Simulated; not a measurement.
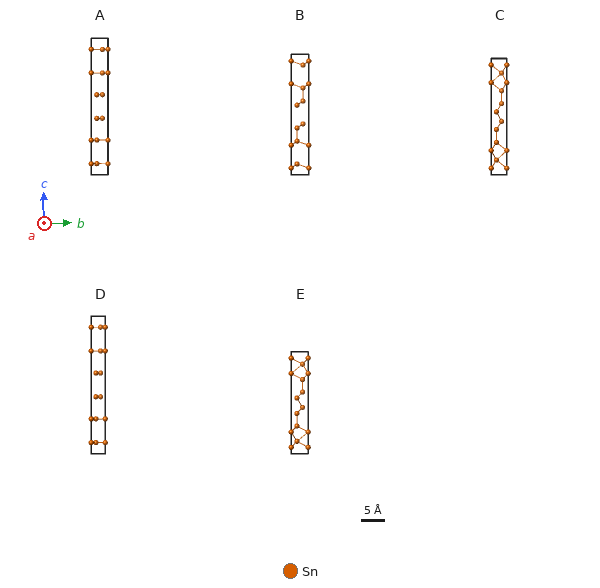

5 geometries from one relaxation of a crystal of Sn (a generated structure, set up in R-3m) (coarse preliminary run), in shuffled order. The picture is a ball-and-stick view of the conventional cell (3 times the calculation's cell), seen along the a axis. Lengths and directions refer to the drawn axes.

Case: C → Sn on all its sites, cell and atoms relaxed.

The calculation used DFT LDA, scalar-relativistic, plane waves, PAW. Set-up: plane-wave cutoff 420 eV; k-point mesh 6 × 6 × 6; occupations gaussian; smearing width 0.1 eV; no spin polarisation; cell and atoms relaxed; force threshold 0.05 eV/Å; at most 60 steps.

> Put them in the order of the run, from the start to the converged end.

D, A, B, E, C. They are steps 0, 4, 8, 13, 21, at +5654 meV per atom, +826 meV per atom, +264 meV per atom, +36.5 meV per atom relative to the last. The energy falls by 5654 meV per atom in 19 accepted moves (21 points after the start). Largest force component: 0.033 eV/Å at the start, 0.016 eV/Å at the end. Pressure: 100.41 GPa at the start and −0.09 GPa at the end. The line search rejected the trial step at point 16 of the run, counted from 0. At 1 point the geometry stayed and the basis and grid were re-selected for the new cell (energy shift of 1.0 meV per atom at most each time). The largest moves relative to the cell, 1.17 Å, are those of Sn atoms. The volume changes by +3.8 %, with a = b 3.603 → 3.993 Å (+10.8 %), c 30.546 → 25.808 Å (−15.5 %). Near-neighbour distances that change, for instance: Sn–Sn 5.669 → 3.133 Å, Sn–Sn 4.906 → 2.858 Å, Sn–Sn 2.080 → 2.932 Å. New near contacts form, among them: Sn–Sn (4.91 → 2.86 Å), Sn–Sn (5.67 → 3.13 Å). Among the angles between lasting bonds that change: Sn–Sn–Sn 120.0° → 85.8°. The space group stays R-3m (No. 166).

Time and hardware: the LDA cell relaxation behind this (4 atoms in its input) took 2.5 min of wall time on one thread of Intel Xeon Platinum 8488C (Sapphire Rapids), with a peak memory of 0.43 GiB. Command: `dft run input.yaml --threads 1 --pin off --max-ram 2560MiB --backend cpu --events-out ev --progress --plain --runs-dir out`. The host was shared, so the time is rough. The program was a development build.
